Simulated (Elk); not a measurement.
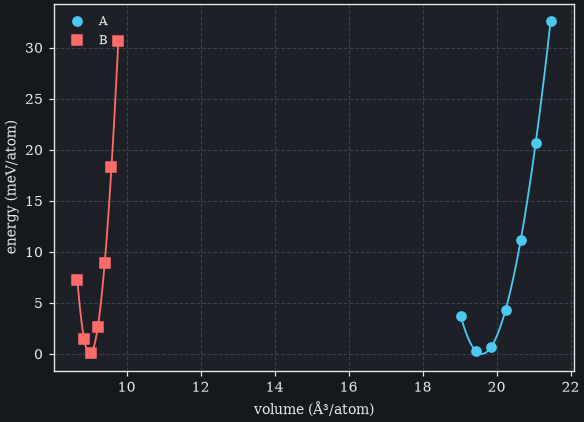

The figure compares two calculations of the energy against volume, each curve from its own zero. The first is for MgSe, space group Fm-3m (No. 225).

The cell holds 2 atoms.

Calculation (Elk 11.2.3 (patched build)): all-electron LAPW DFT, no spin polarisation; energies at scaled volumes of the given cell, shape and fractions fixed, counted from the fit's minimum, third-order Birch-Murnaghan fit. Level: LDA.

```json
{"setting": "k mesh", "value": "8×8×8"}
{"setting": "occupations", "value": "Fermi–Dirac"}
{"setting": "smearing width", "value": "0.05 eV"}
{"setting": "potentials", "value": "APW+lo converged"}
{"setting": "program settings", "value": "rgkmax 10"}
```

In the second, Se is replaced by O on all its sites, which gives MgO in the same structure. The second calculation uses k mesh 11×11×11.

Which of A and B is the second calculation, and what did the change do?

Answer. B. The equilibrium volume falls from 19.60 to 9.01 Å³/atom (−54 %) and the bulk modulus rises from 69.1 to 172.2 GPa (+149 %).

V0 and the bulk modulus come from third-order Birch–Murnaghan fits.

Run times: of two timed runs behind this (LDA equation of state; inputs of 2 atoms), the shorter needed 2.3 min of wall time and the longer 2.5 min, on 4 threads of Arm Neoverse V1 or Arm Neoverse V2. Launch command: `OMP_NUM_THREADS=4 elk`. The hosts were shared with other jobs.
